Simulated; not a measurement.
Input

```
crystal:
  lattice:
    - [3.89538318, 0.0, 0.0]
    - [0.0, 3.89538318, 0.0]
    - [0.0, 0.0, 8.32602421]
  atoms:
    - { symbol: Ti, position: [0.0, 0.0, 0.5] }
    - { symbol: Ti, position: [0.5, 0.5, 0.0] }
    - { symbol: Ti, position: [0.5, 0.5, 0.5] }
    - { symbol: Al, position: [0.0, 0.5, 0.25048797] }
    - { symbol: Al, position: [0.0, 0.5, 0.74951203] }
    - { symbol: Al, position: [0.5, 0.0, 0.25048797] }
    - { symbol: Al, position: [0.5, 0.0, 0.74951203] }
    - { symbol: Al, position: [0.0, 0.0, 0.0] }
basis:
  ecutwfc: 420
kpoints:
  mp_grid: { grid: [10, 10, 4] }
hamiltonian:
  xc: lda
scf:
  occupations: { method: gaussian, width: 0.1 }
output:
  forces: true
  stress: true
  eigenvalues: true
  write_density: true
  write_potential: true
  elf: true
  volumetric_format: npy
relax:
  adjacent_minimum: "off"
  f_tol: 0.005
  max_steps: 80
  cell: { stress_tol: 0.05 }
```

Launched as:

```sh
dft run input.yaml --threads 4 --pin off --max-ram 12288MiB --backend cpu --events-out ev --progress --plain --runs-dir out
```

Below, planes, directions and counts refer to the conventional cell (a = 3.84 Å, b = 3.84 Å, c = 8.22 Å, α = 90.00°, β = 90.00°, γ = 90.00°).

The fields are those of the run's last geometry, not of the input's.

Space group P4/mmm; a cell that goes back to a database of computed crystals (as listed there, or changed since), not necessarily the ambient phase; computed without spin polarisation.

All numbers below come from an electronic-structure code, DFT LDA, scalar-relativistic, plane waves, PAW.

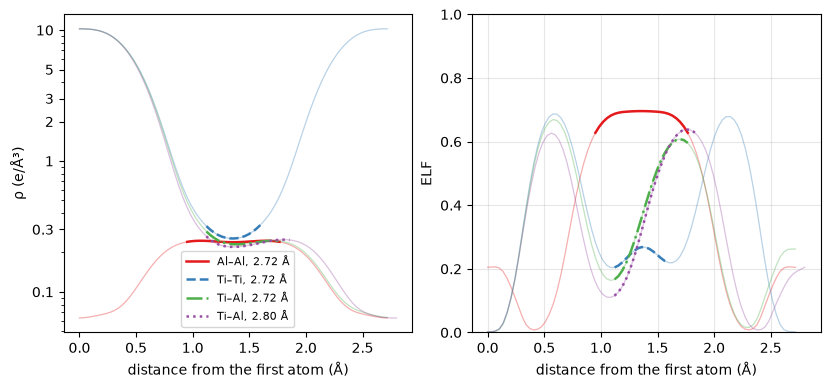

Ti₃Al₅. Valence electron density and electron localisation function along straight lines between neighbouring atoms. Thin, pale parts lie inside the atomic spheres.

The density is the valence pseudo-density of a PAW calculation; it isn't the true density close to the nuclei.

Question: What can be read from the curves?

Answer: Al–Al (2.72 Å): the density is about 0.24 e/Å³ at the midpoint; the ELF peaks at about 0.70 between the atoms.
Ti–Ti (2.72 Å): ρ is about 0.26 e/Å³ halfway; the ELF is about 0.25 at the midpoint: no localised pair shows between them.
Ti–Al (2.72 Å): ρ at the midpoint is about 0.23 e/Å³; the ELF is about 0.35 at the midpoint.
Ti–Al (2.80 Å): ρ at the midpoint is about 0.22 e/Å³; the ELF is about 0.35 at the midpoint.
